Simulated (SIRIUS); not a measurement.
**Zn: 7 runs along one coordinate**

System: Zn (1 atom in the cell).
Method: Kohn-Sham DFT of a periodic cell, PBEsol, dojo-sr-pbesol-0.4.1-standard, no spin polarisation (SIRIUS 7.12.0).

The 7 runs differ only in the geometry, by an even scaling of the cell at fixed fractional positions. The structure derives from a Materials Project entry.

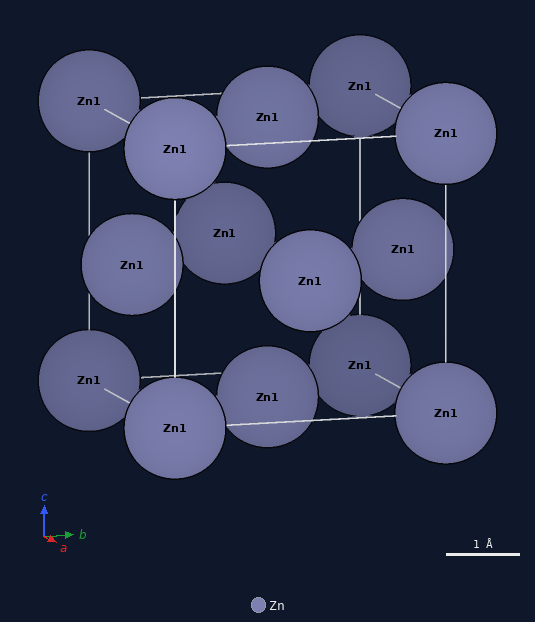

Figure 1. The structure of run 4 (spheres-only view of the cell 4 times as large as that of the calculation, set on its symmetry axes, seen slightly off an axis; atoms are numbered from 1 in the order of the input). An atom can appear more than once, as a periodic image.

## Input of run 4
```
{
  "control": {
    "processing_unit": "cpu",
    "verbosity": 2,
    "num_bands_to_print": 17,
    "print_forces": true,
    "print_stress": true
  },
  "parameters": {
    "electronic_structure_method": "pseudopotential",
    "xc_functionals": ["XC_GGA_X_PBE_SOL", "XC_GGA_C_PBE_SOL"],
    "gk_cutoff": 9.2,
    "pw_cutoff": 18.4,
    "ngridk": [12, 12, 12],
    "shiftk": [0, 0, 0],
    "smearing": "fermi_dirac",
    "smearing_width": 0.0018374661,
    "num_bands": 17,
    "num_mag_dims": 0,
    "num_dft_iter": 100,
    "energy_tol": 1e-08,
    "density_tol": 1e-06
  },
  "iterative_solver": {
    "type": "davidson",
    "min_tolerance": 1e-10
  },
  "mixer": {
    "type": "anderson",
    "beta": 0.7,
    "max_history": 8
  },
  "settings": {
    "tol_ne": 1e-10,
    "pseudo_grid_cutoff": 6.5
  },
  "unit_cell": {
    "lattice_vectors": [
      [0.0, 0.707106781187, 0.707106781187],
      [0.707106781187, 0.0, 0.707106781187],
      [0.707106781187, 0.707106781187, 0.0]
    ],
    "lattice_vectors_scale": 5.2508173235,
    "atom_coordinate_units": "lattice",
    "atom_types": ["Zn"],
    "atom_files": {
      "Zn": "Zn.json"
    },
    "atoms": {
      "Zn": [
        [0.0, 0.0, 0.0]
      ]
    }
  }
}
```

Command:
```bash
upf_to_json Zn.upf
OMP_NUM_THREADS=1 sirius.scf --input=sirius.json --output=out.json --task=0
```

Lattice vectors (Å) and fractional positions of run 4:
```
   0.000000    1.964776    1.964776
   1.964776    0.000000    1.964776
   1.964776    1.964776    0.000000
Zn  0.000000  0.000000  0.000000
```

Run 2 has the same physical settings and fractional positions; its lattice vectors (Å) are:
```
   0.000000    1.938222    1.938222
   1.938222    0.000000    1.938222
   1.938222    1.938222    0.000000
```

## Results, with one run withheld

```tsv
run	volume per atom (Å³)	free energy per atom, from the lowest run given (meV)	pressure (GPa)
1	14.259	0.00	−1.08
2	14.563	?	?
3	14.866	10.04	−4.09
4	15.169	18.97	−5.32
5	15.473	30.07	−6.38
6	15.776	43.05	−7.31
7	16.080	57.66	−8.11
```

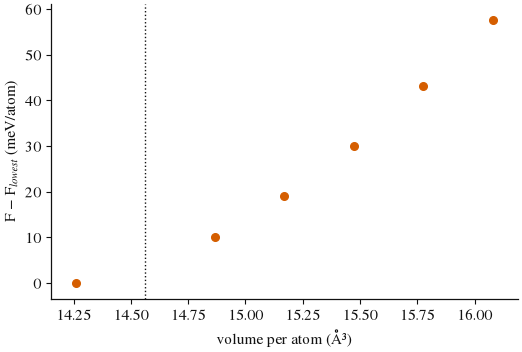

Figure 2. Free energy per atom of the runs given; the dotted line marks run 2.

What should run 2 give?

A cubic polynomial in V^(−2/3) (the Birch–Murnaghan form), fitted to the 6 runs given, misses them by at most 0.01 meV per atom. With x = V^(−2/3) − 0.16261 Å⁻², it reads F = 21.739 − 4930.4 x + 2.6127e+05 x² + 1.1933e+06 x³ (meV per atom). At run 2 it gives 3.60 meV per atom, and the run itself gives 3.59. The slope of the fit gives a pressure −dF/dV of −2.69 GPa there, and the run prints −2.69 GPa. The fit has no minimum inside this range.

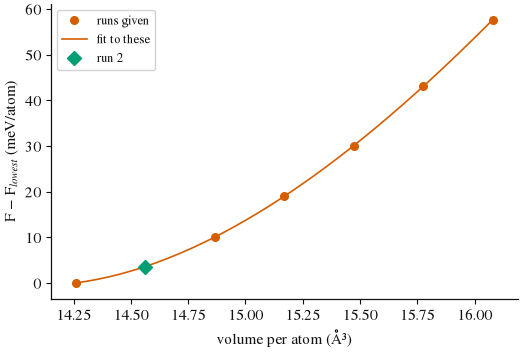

Figure 3. The fit and the withheld run.

## Some lines of the output (run 2)
```
[...]
[find] Free energy (E-TS)             :    -208.91535350 (Ha),    -417.83070700 (Ry)
[find] Efermi                         :       0.57049763
[find] Total energy                   :    -208.91524561 (Ha),    -417.83049123 (Ry)
[find] Free energy (E-TS)             :    -208.91535369 (Ha),    -417.83070737 (Ry)
[find] Efermi                         :       0.57045694
[find] Total energy                   :    -208.91524571 (Ha),    -417.83049142 (Ry)
[find] Free energy (E-TS)             :    -208.91535373 (Ha),    -417.83070745 (Ry)
[find] Efermi                         :       0.57048778
[find] Free energy (E-TS)             :    -208.91535373 (Ha),    -417.83070746 (Ry)
[find] Efermi                         :       0.57048319
[find] Efermi                         :       0.57048379
[find] Total energy                   :    -208.91524571 (Ha),    -417.83049141 (Ry)
[find] Efermi                         :       0.57048307
[find] Efermi                         :       0.57048299
```

Timing: 7 timed runs behind this (PBEsol single point) took 19 to 24 s of wall time each (median 21 s), on one thread of Intel Xeon 6975P-C (Granite Rapids). The hosts were shared, so the times are rough.
